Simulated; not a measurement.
# As (Cmce): reference runs

How does As come out in PBE? The cell is run as given and disturbed.

All numbers are computed with an electronic-structure code; they aren't measurements. Logs are shortened: lines on timing, memory, paths and dates and some standing lists are left out, and cuts for length are marked.

## (1) The crystal as given

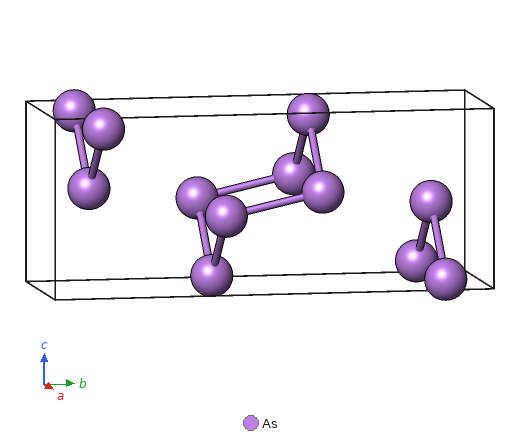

The structure, seen slightly off an axis (arsenic purple).

This isn't the form of As at room conditions, which is rhombohedral.

## (2) Single point, PBE

Input file input.yaml:

```yaml
crystal:
  lattice:
    - [1.825, -5.5, 0.0]
    - [1.825, 5.5, 0.0]
    - [0.0, 0.0, 4.47]
  atoms:
    - { symbol: As, position: [0.39, 0.61, 0.56] }
    - { symbol: As, position: [0.89, 0.11, 0.94] }
    - { symbol: As, position: [0.61, 0.39, 0.44] }
    - { symbol: As, position: [0.11, 0.89, 0.06] }
kpoints:
  mp_grid: { grid: [8, 8, 6] }
scf:
  occupations: { method: fermi_dirac, width: 0.05 }
hamiltonian:
  xc: pbe
  pseudopotentials: { kind: all_electron, lapw: { basis_error: 0.001 } }
output:
  forces: true
  stress: true
  eigenvalues: true
  populations: true
```

Potentials or basis: all-electron LAPW, scalar-relativistic.

Launch:

```bash
> dft run input.yaml --threads 2 --pin off --max-ram 6144MiB --backend cpu --events-out ev --progress --plain --runs-dir out
```

What it wrote:

```text
Warning: RAYON_NUM_THREADS=2 ignored (pool sized by the plan → 2); use --threads N
As: projections on atomic orbitals take those of the free atom 1s2 2s2 2p6 3s2 3p6 3d10 4s2 4p3, of charge +0.00 (hamiltonian.pseudopotentials.projection_atoms)
LAPW: plane waves up to 8.863 Å⁻¹, error target 1.0e-3 eV per atom; small_component_spin mean_spin; As in spheres of 1.239 Å, 23 of its electrons in bands, Dirac shells [] (how accurate: hamiltonian.pseudopotentials.lapw.basis_error, Limitations)
Engine: dft, aarch64-unknown-linux-gnu
Pseudopotentials: kind: all_electron
Pseudopotential: As, LAPW, valence charge 23, lapw/all_electron/scalar/gaussian/As, Koelling and Harmon's equation, gaussian nucleus
Functional definition: PBE
  parameter kappa = 0.804
  parameter beta = 0.06672455060314922
  exchange = pbe_x(kappa = kappa, mu = beta*pi^2/3)
  correlation = pbe_c(beta = beta)
Crystal: 4 atoms, lattice volume = 89.735 Å³
Basis set: ecut = 299.2729285029182 eV, 1055 PW (Γ), FFT grids on a1+a2, a2, a3, exchange–correlation at level 2
Bands: 56, of which v1, the nominal top of the filled ones, is band 46 counted from 1 (45 counted from 0)
Symmetry: 8 space group operations
Space group: Cmce (ITA 64), of the structure as read, at distance tolerance 4.5e-5 Å
k-points: 84 of 384
Non-local potential: As, projectors of the file, none
Initial density: superposition of atomic densities (chi_scale 0.1, normalization cell)
Initial wavefunctions: plane waves of lowest kinetic energy (no species holds an atomic orbital)
Functional: x = pbe(κ = 0.804, μ = 0.2195149727645171), c = pbe(β = 0.06672455060314922)
iter 1 solved again at ethr=3.42e-4 eV; its pass at ethr=1.00e-1 eV (dr2=3.14e-1 eV) is discarded
SCF iter   1: F=—  HF=-246095.617510 eV  |F-HF|=—  |Δ(HF+E_count)|=         —  Δρ=2.10e-2  dr2=3.16e-1  ethr=3.42e-4  ⟨swp⟩=3.0  Hψ=29712  notcnv=0
preconditioner: auto → Kerker (q_TF=auto, 2.740 Å⁻¹)  [metal: Δε(μ)=0.102 eV  Ē_g=11.167 eV  σ=0.050 eV  W_gap=0.47  n_scr=30 (ndim 8)  ℏωp=17.5 eV  f_vac=0.013  D(μ)=0.24/eV (n_scr^D=0)]
SCF iter   2: F=—  HF=-246095.599088 eV  |F-HF|=—  |Δ(HF+E_count)|=   1.84e-2  Δρ=1.42e-2  dr2=1.79e-1  ethr=3.42e-4  ⟨swp⟩=2.0  Hψ=12995  notcnv=0
SCF iter   3: F=—  HF=-246095.585241 eV  |F-HF|=—  |Δ(HF+E_count)|=   1.38e-2  Δρ=3.79e-3  dr2=2.14e-2  ethr=1.94e-4  ⟨swp⟩=2.0  Hψ=13784  notcnv=0
SCF iter   4: F=—  HF=-246095.580848 eV  |F-HF|=—  |Δ(HF+E_count)|=   4.39e-3  Δρ=1.93e-3  dr2=6.47e-3  ethr=2.32e-5  ⟨swp⟩=2.0  Hψ=12989  notcnv=0
SCF iter   5: F=—  HF=-246095.581742 eV  |F-HF|=—  |Δ(HF+E_count)|=         —  Δρ=8.77e-4  dr2=9.64e-4  ethr=7.03e-6  ⟨swp⟩=2.0  Hψ=12983  notcnv=0
the basis was enlarged: its passes take 488.3 KiB over the memory plan, 2 of 2 planned eigensolver slots
SCF iter   6: F=—  HF=-246095.581998 eV  |F-HF|=—  |Δ(HF+E_count)|=   2.57e-4  Δρ=3.66e-4  dr2=1.30e-4  ethr=1.05e-6  ⟨swp⟩=3.0  Hψ=13336  notcnv=0
SCF iter   7: F=—  HF=-246095.582043 eV  |F-HF|=—  |Δ(HF+E_count)|=   4.44e-5  Δρ=1.43e-4  dr2=2.29e-5  ethr=1.41e-7  ⟨swp⟩=3.0  Hψ=13287  notcnv=0
SCF iter   8: F=—  HF=-246095.582051 eV  |F-HF|=—  |Δ(HF+E_count)|=   8.59e-6  Δρ=3.08e-5  dr2=2.39e-6  ethr=2.49e-8  ⟨swp⟩=3.0  Hψ=13675  notcnv=0
SCF iter   9: F=—  HF=-246095.582051 eV  |F-HF|=—  |Δ(HF+E_count)|=   2.35e-7  Δρ=1.39e-5  dr2=5.34e-7  ethr=2.60e-9  ⟨swp⟩=2.3  Hψ=13014  notcnv=0
SCF iter  10: F=-246095.582051 eV  HF=-246095.582051 eV  |F-HF|=2.75e-8  |Δ(HF+E_count)|=   3.66e-8  Δρ=3.93e-6  dr2=5.41e-8  ethr=5.80e-10  ⟨swp⟩=3.0  Hψ=13438  notcnv=0
SCF 1 converged in 10 iterations: F = -246095.582051 eV  dr2 = 5.41e-8
SCF converged after 10 iterations
Free energy (F): -246095.582051 eV
Harris-Foulkes:  -246095.582051 eV  (|F-HF|=2.75e-8)
Internal energy: -246095.579513 eV  (E = F + TS)
E sigma→0 (E₀):  -246095.580782 eV
Entropy (-TS):   -0.002538 eV (-0.634 meV/atom)
Fermi energy:    10.508807 eV
--- Per-component energies (eV) ---
  E_band       = -5173.854365
  E_kinetic    = 251591.145099
  E_xc         = -9127.339069
  E_electrostatic = -488559.385543  (all electrons and nuclei)
  E_smearing   = -0.002538  (= −TS)
  E_closure    = 0.000000  (closes the sum)
  E_atoms      = -246077.035653  (free atoms, spherical and without spin; not in F)
  Σ components = -246095.582051   (vs F -246095.582051, Δ=0.00e0)
  Basis errors (estimates in eV, not in F): energy 4.6e-4 per atom: plane waves 4.2e-4 (2.4e-4 summed), levels above the bands 3.8e-70, relativity 2.0e-8, radial functions 4.0e-5, core shells 7.9e-10; eigenvalues (radial functions only) 6.0e-7; not estimated: angular momenta, meshes, grids; target (lapw.basis_error) 1.0e-3; muffin-tin radii As 1.239 Å
--- Forces (eV/Å), atoms counted from 1 ---
  atom   1  As     0.00000000     0.11852080     0.04709869
  atom   2  As     0.00000000     0.11852080    -0.04709869
  atom   3  As    -0.00000000    -0.11852080    -0.04709869
  atom   4  As    -0.00000000    -0.11852080     0.04709869
  max |Σ_I F_I| component: 2.43e-17 eV/Å
--- Stress (GPa, compression-positive) ---
        3.968585      -0.000000      -0.000000
       -0.000000       2.821923      -0.000000
       -0.000000      -0.000000       2.242544
  P = ⅓ Tr σ = 3.0110 GPa (30.110 kbar)
--- Band table (eV; the first three rows and the last of 84) ---
  k-point 0: bands = ["-175.0385", "-175.0383", "-175.0381", "-175.0379", "-118.4297", "-118.4282", "-118.4281", "-118.4280", "-118.4280", "-118.4263", "-118.4253", "-118.4251", "-118.3767", "-118.3756", "-118.3755", "-118.3744", "-25.5481", "-25.5454", "-25.5293", "-25.5033", "-25.4964", "-25.4673", "-25.4671", "-25.4649", "-25.4501", "-25.4398", "-25.4305", "-25.4303", "-25.4175", "-25.4164", "-25.4098", "-25.4031", "-25.3866", "-25.3749", "-25.3725", "-25.3605", "-4.2602", "-1.4902", "1.1264", "4.4671", "4.4769", "6.2049", "7.4984", "8.2786", "8.6558", "9.4507", "12.4921", "12.5835", "13.0498", "13.9124", "15.3462", "15.8857", "17.5935", "17.7355", "18.9169", "19.0331"]
  k-point 1: bands = ["-175.0385", "-175.0383", "-175.0381", "-175.0379", "-118.4296", "-118.4285", "-118.4282", "-118.4280", "-118.4276", "-118.4264", "-118.4253", "-118.4251", "-118.3767", "-118.3758", "-118.3752", "-118.3745", "-25.5465", "-25.5440", "-25.5271", "-25.5039", "-25.4960", "-25.4738", "-25.4666", "-25.4621", "-25.4535", "-25.4363", "-25.4339", "-25.4255", "-25.4187", "-25.4148", "-25.4087", "-25.4021", "-25.3872", "-25.3761", "-25.3741", "-25.3631", "-4.0985", "-1.6131", "0.9227", "3.7165", "4.7758", "6.8071", "7.6488", "8.7220", "8.7700", "8.9597", "12.6374", "12.6833", "13.1948", "13.3690", "14.6236", "15.7252", "17.1483", "18.0403", "18.6089", "19.7360"]
  k-point 2: bands = ["-175.0385", "-175.0384", "-175.0380", "-175.0379", "-118.4295", "-118.4289", "-118.4281", "-118.4280", "-118.4272", "-118.4266", "-118.4253", "-118.4252", "-118.3766", "-118.3761", "-118.3750", "-118.3746", "-25.5430", "-25.5413", "-25.5208", "-25.5064", "-25.4946", "-25.4843", "-25.4647", "-25.4585", "-25.4567", "-25.4412", "-25.4308", "-25.4219", "-25.4184", "-25.4141", "-25.4047", "-25.3993", "-25.3870", "-25.3785", "-25.3774", "-25.3703", "-3.6293", "-2.1277", "0.9267", "2.5527", "5.3281", "7.2424", "8.0563", "8.4731", "8.7867", "10.2116", "11.5308", "12.4561", "12.6109", "13.4173", "14.3890", "15.9247", "17.0358", "18.7927", "19.0999", "20.1367"]
  k-point 83: bands = ["-175.0384", "-175.0384", "-175.0380", "-175.0380", "-118.4292", "-118.4292", "-118.4281", "-118.4281", "-118.4269", "-118.4269", "-118.4252", "-118.4252", "-118.3764", "-118.3764", "-118.3747", "-118.3747", "-25.5406", "-25.5406", "-25.5131", "-25.5131", "-25.4912", "-25.4912", "-25.4635", "-25.4635", "-25.4490", "-25.4490", "-25.4248", "-25.4248", "-25.4147", "-25.4147", "-25.3997", "-25.3997", "-25.3810", "-25.3810", "-25.3793", "-25.3793", "-2.7481", "-2.7481", "0.7435", "0.7435", "8.4289", "8.4289", "8.6161", "8.6161", "9.4312", "9.4312", "12.0056", "12.0056", "12.2922", "12.2922", "13.1167", "13.1167", "18.2002", "18.2002", "19.0667", "19.0667"]
--- Löwdin populations: 4 sites ---
  site symbol       q [e]
     0     As     32.9582
     1     As     32.9582
     2     As     32.9582
     3     As     32.9582
  spilling = 0.001266 (of n_electrons = 132.000000)
```

Run time: 55 s. Hardware: 2 threads of Arm Neoverse V2, shared host; peak memory 0.81 GiB.

What came out:

| Item | Value |
| --- | --- |
| Free energy | -246095.5821 eV |
| Pressure | 3.0 GPa |
| Largest force | 0.128 eV/Å |
| Band gap on the k mesh | 0.08 eV, indirect (least direct gap 0.15 eV) |

Forces in eV/Å, atoms in the order of the input:
```
As   0.000  0.119  0.047
As   0.000  0.119 -0.047
As   0.000 -0.119 -0.047
As   0.000 -0.119  0.047
```

Stress tensor (GPa, compression positive):
```
3.97 0.00 0.00
0.00 2.82 0.00
0.00 0.00 2.24
```

## (3) Single point, PBE (atoms moved at random, drawn with an rms of 0.05 Å)

Input file input.yaml:

```yaml
crystal:
  lattice:
    - [1.825, -5.5, 0.0]
    - [1.825, 5.5, 0.0]
    - [0.0, 0.0, 4.47]
  atoms:
    - { symbol: As, position: [0.375366, 0.603355, 0.558657] }
    - { symbol: As, position: [0.88654, 0.105281, 0.939657] }
    - { symbol: As, position: [0.618293, 0.392503, 0.439575] }
    - { symbol: As, position: [0.114274, 0.892476, 0.05694] }
kpoints:
  mp_grid: { grid: [8, 8, 6] }
scf:
  occupations: { method: fermi_dirac, width: 0.05 }
hamiltonian:
  xc: pbe
  pseudopotentials: { kind: all_electron, lapw: { basis_error: 0.001 } }
output:
  forces: true
  stress: true
  eigenvalues: true
  populations: true
```

Potentials or basis: all-electron LAPW, scalar-relativistic.

Launch:

```bash
> dft run input.yaml --threads 2 --pin off --max-ram 6144MiB --backend cpu --events-out ev --progress --plain --runs-dir out
```

What it wrote:

```text
Warning: RAYON_NUM_THREADS=2 ignored (pool sized by the plan → 2); use --threads N
As: projections on atomic orbitals take those of the free atom 1s2 2s2 2p6 3s2 3p6 3d10 4s2 4p3, of charge +0.00 (hamiltonian.pseudopotentials.projection_atoms)
LAPW: plane waves up to 8.861 Å⁻¹, error target 1.0e-3 eV per atom; small_component_spin mean_spin; As in spheres of 1.240 Å, 23 of its electrons in bands, Dirac shells [] (how accurate: hamiltonian.pseudopotentials.lapw.basis_error, Limitations)
[... 8 set-up lines as earlier in the session ...]
Crystal: 4 atoms, lattice volume = 89.735 Å³
Basis set: ecut = 299.13075144314007 eV, 1055 PW (Γ), FFT grids on a1+a2, a2, a3, exchange–correlation at level 2
Bands: 56, of which v1, the nominal top of the filled ones, is band 46 counted from 1 (45 counted from 0)
Symmetry: 1 space group operations
Space group: P1 (ITA 1), of the structure as read, at distance tolerance 4.5e-5 Å
k-points: 196 of 384 (time reversal used)
[... 4 set-up lines as earlier in the session ...]
iter 1 solved again at ethr=3.23e-4 eV; its pass at ethr=1.00e-1 eV (dr2=2.98e-1 eV) is discarded
SCF iter   1: F=—  HF=-246095.599273 eV  |F-HF|=—  |Δ(HF+E_count)|=         —  Δρ=2.05e-2  dr2=2.99e-1  ethr=3.23e-4  ⟨swp⟩=3.0  Hψ=69162  notcnv=0
preconditioner: auto → Kerker (q_TF=auto, 2.740 Å⁻¹)  [metal: Δε(μ)=0.015 eV  Ē_g=11.111 eV  σ=0.050 eV  W_gap=0.08  n_scr=30 (ndim 8)  ℏωp=17.5 eV  f_vac=0.005  D(μ)=0.37/eV (n_scr^D=0)]
SCF iter   2: F=—  HF=-246095.583083 eV  |F-HF|=—  |Δ(HF+E_count)|=   1.62e-2  Δρ=1.39e-2  dr2=1.70e-1  ethr=3.23e-4  ⟨swp⟩=2.0  Hψ=30340  notcnv=0
SCF iter   3: F=—  HF=-246095.571185 eV  |F-HF|=—  |Δ(HF+E_count)|=   1.19e-2  Δρ=3.71e-3  dr2=2.04e-2  ethr=1.85e-4  ⟨swp⟩=2.0  Hψ=32185  notcnv=0
SCF iter   4: F=—  HF=-246095.566662 eV  |F-HF|=—  |Δ(HF+E_count)|=   4.52e-3  Δρ=1.86e-3  dr2=6.01e-3  ethr=2.22e-5  ⟨swp⟩=2.0  Hψ=30314  notcnv=0
SCF iter   5: F=—  HF=-246095.567469 eV  |F-HF|=—  |Δ(HF+E_count)|=         —  Δρ=8.51e-4  dr2=9.08e-4  ethr=6.53e-6  ⟨swp⟩=2.0  Hψ=30307  notcnv=0
the basis was enlarged: its passes take 498.6 KiB over the memory plan, 2 of 2 planned eigensolver slots
SCF iter   6: F=—  HF=-246095.567708 eV  |F-HF|=—  |Δ(HF+E_count)|=   2.38e-4  Δρ=3.54e-4  dr2=1.21e-4  ethr=9.87e-7  ⟨swp⟩=3.0  Hψ=31123  notcnv=0
SCF iter   7: F=—  HF=-246095.567747 eV  |F-HF|=—  |Δ(HF+E_count)|=   3.92e-5  Δρ=1.38e-4  dr2=2.02e-5  ethr=1.32e-7  ⟨swp⟩=3.0  Hψ=31039  notcnv=0
iter 8 solved again at ethr=1.78e-9 eV; its pass at ethr=2.19e-8 eV (dr2=1.64e-6 eV) is discarded
SCF iter   8: F=—  HF=-246095.567755 eV  |F-HF|=—  |Δ(HF+E_count)|=   8.21e-6  Δρ=2.74e-5  dr2=1.64e-6  ethr=1.78e-9  ⟨swp⟩=2.0  Hψ=54441  notcnv=0
SCF iter   9: F=—  HF=-246095.567755 eV  |F-HF|=—  |Δ(HF+E_count)|=   1.94e-7  Δρ=1.31e-5  dr2=4.04e-7  ethr=1.78e-9  ⟨swp⟩=2.2  Hψ=30355  notcnv=0
SCF iter  10: F=—  HF=-246095.567755 eV  |F-HF|=—  |Δ(HF+E_count)|=   2.27e-8  Δρ=7.86e-6  dr2=1.76e-7  ethr=4.39e-10  ⟨swp⟩=2.0  Hψ=30311  notcnv=0
SCF iter  11: F=-246095.567755 eV  HF=-246095.567755 eV  |F-HF|=2.08e-8  |Δ(HF+E_count)|=   5.85e-8  Δρ=3.32e-6  dr2=4.03e-8  ethr=1.91e-10  ⟨swp⟩=2.2  Hψ=30361  notcnv=0
SCF 1 converged in 11 iterations: F = -246095.567755 eV  dr2 = 4.03e-8
SCF converged after 11 iterations
Free energy (F): -246095.567755 eV
Harris-Foulkes:  -246095.567755 eV  (|F-HF|=2.08e-8)
Internal energy: -246095.564461 eV  (E = F + TS)
E sigma→0 (E₀):  -246095.566108 eV
Entropy (-TS):   -0.003294 eV (-0.823 meV/atom)
Fermi energy:    10.463883 eV
--- Per-component energies (eV) ---
  E_band       = -5173.483487
  E_kinetic    = 251589.570913
  E_xc         = -9126.951293
  E_electrostatic = -488558.184081  (all electrons and nuclei)
  E_smearing   = -0.003294  (= −TS)
  E_closure    = 0.000000  (closes the sum)
  E_atoms      = -246077.035653  (free atoms, spherical and without spin; not in F)
  Σ components = -246095.567755   (vs F -246095.567755, Δ=0.00e0)
  Basis errors (estimates in eV, not in F): energy 4.7e-4 per atom: plane waves 4.2e-4 (2.4e-4 summed), levels above the bands 1.2e-70, relativity 2.0e-8, radial functions 4.6e-5, core shells 7.7e-10; eigenvalues (radial functions only) 7.7e-7; not estimated: angular momenta, meshes, grids; target (lapw.basis_error) 1.0e-3; muffin-tin radii As 1.240 Å
--- Forces (eV/Å), atoms counted from 1 ---
  atom   1  As     0.19545792    -0.34200831     0.07565540
  atom   2  As    -0.10215966     0.13449211    -0.04550121
  atom   3  As    -0.08978940     0.34491018    -0.14476566
  atom   4  As    -0.00350886    -0.13739322     0.11461262
  max |Σ_I F_I| component: 1.15e-6 eV/Å
--- Stress (GPa, compression-positive) ---
        3.501299       0.455640      -0.484460
        0.455640       1.161864       0.110931
       -0.484460       0.110931       1.541753
  P = ⅓ Tr σ = 2.0683 GPa (20.683 kbar)
--- Band table (eV; the first three rows and the last of 196) ---
  k-point 0: bands = ["-175.0602", "-175.0571", "-175.0268", "-175.0258", "-118.4492", "-118.4460", "-118.4457", "-118.4433", "-118.4175", "-118.4151", "-118.4145", "-118.4135", "-118.4007", "-118.3974", "-118.3646", "-118.3634", "-25.5483", "-25.5460", "-25.5277", "-25.5033", "-25.5007", "-25.4750", "-25.4692", "-25.4649", "-25.4543", "-25.4461", "-25.4412", "-25.4381", "-25.4235", "-25.4153", "-25.4152", "-25.4025", "-25.3847", "-25.3761", "-25.3737", "-25.3638", "-4.1724", "-1.4867", "1.2357", "4.3977", "4.4971", "6.2386", "7.6094", "8.2429", "8.6227", "9.4476", "12.4125", "12.6610", "13.0966", "14.0081", "15.2588", "15.7826", "17.5014", "17.6717", "18.8213", "19.1743"]
  k-point 1: bands = ["-175.0602", "-175.0571", "-175.0268", "-175.0258", "-118.4492", "-118.4460", "-118.4457", "-118.4433", "-118.4175", "-118.4151", "-118.4145", "-118.4135", "-118.4007", "-118.3974", "-118.3646", "-118.3634", "-25.5468", "-25.5446", "-25.5257", "-25.5033", "-25.5003", "-25.4749", "-25.4742", "-25.4648", "-25.4562", "-25.4446", "-25.4408", "-25.4345", "-25.4218", "-25.4158", "-25.4156", "-25.4026", "-25.3849", "-25.3773", "-25.3751", "-25.3656", "-4.0111", "-1.5901", "1.0001", "3.6868", "4.7573", "6.8585", "7.7577", "8.6656", "8.7599", "8.9567", "12.6753", "12.7498", "13.1344", "13.4525", "14.5471", "15.6158", "17.0995", "17.9590", "18.5277", "19.8219"]
  k-point 2: bands = ["-175.0602", "-175.0571", "-175.0268", "-175.0258", "-118.4492", "-118.4460", "-118.4457", "-118.4433", "-118.4175", "-118.4151", "-118.4145", "-118.4135", "-118.4007", "-118.3974", "-118.3646", "-118.3634", "-25.5434", "-25.5419", "-25.5209", "-25.5036", "-25.4993", "-25.4852", "-25.4742", "-25.4608", "-25.4586", "-25.4464", "-25.4419", "-25.4257", "-25.4184", "-25.4169", "-25.4161", "-25.4033", "-25.3850", "-25.3798", "-25.3781", "-25.3698", "-3.5438", "-2.0637", "0.9460", "2.5322", "5.3065", "7.2348", "8.1539", "8.5392", "8.8095", "10.1766", "11.6213", "12.4409", "12.6362", "13.3626", "14.3009", "15.7944", "17.0286", "18.7408", "19.0648", "20.2306"]
  k-point 195: bands = ["-175.0602", "-175.0571", "-175.0268", "-175.0258", "-118.4492", "-118.4460", "-118.4457", "-118.4433", "-118.4175", "-118.4151", "-118.4145", "-118.4135", "-118.4007", "-118.3974", "-118.3646", "-118.3634", "-25.5414", "-25.5409", "-25.5182", "-25.5047", "-25.4976", "-25.4907", "-25.4760", "-25.4592", "-25.4563", "-25.4505", "-25.4409", "-25.4221", "-25.4176", "-25.4163", "-25.4141", "-25.4035", "-25.3854", "-25.3810", "-25.3795", "-25.3731", "-2.7191", "-2.5883", "0.6123", "0.8078", "8.4587", "8.5226", "8.6132", "8.6936", "9.4949", "9.5426", "11.7916", "12.0369", "12.1784", "12.2518", "13.0665", "13.1404", "18.1535", "18.2718", "19.0697", "19.1093"]
--- Löwdin populations: 4 sites ---
  site symbol       q [e]
     0     As     32.9590
     1     As     32.9591
     2     As     32.9587
     3     As     32.9602
  spilling = 0.001235 (of n_electrons = 132.000000)
```

Run time: 4.7 min. Hardware: 2 threads of Arm Neoverse V2, shared host; peak memory 1.4 GiB.

Results:

* Free energy: -246095.5678 eV
* Pressure: 2.1 GPa
* Largest force: 0.401 eV/Å
* Band gap on the k mesh: none (metal or under the smearing width)

Forces in eV/Å, atoms in the order of the input:
```
As   0.195 -0.342  0.076
As  -0.102  0.134 -0.046
As  -0.090  0.345 -0.145
As  -0.004 -0.137  0.115
```
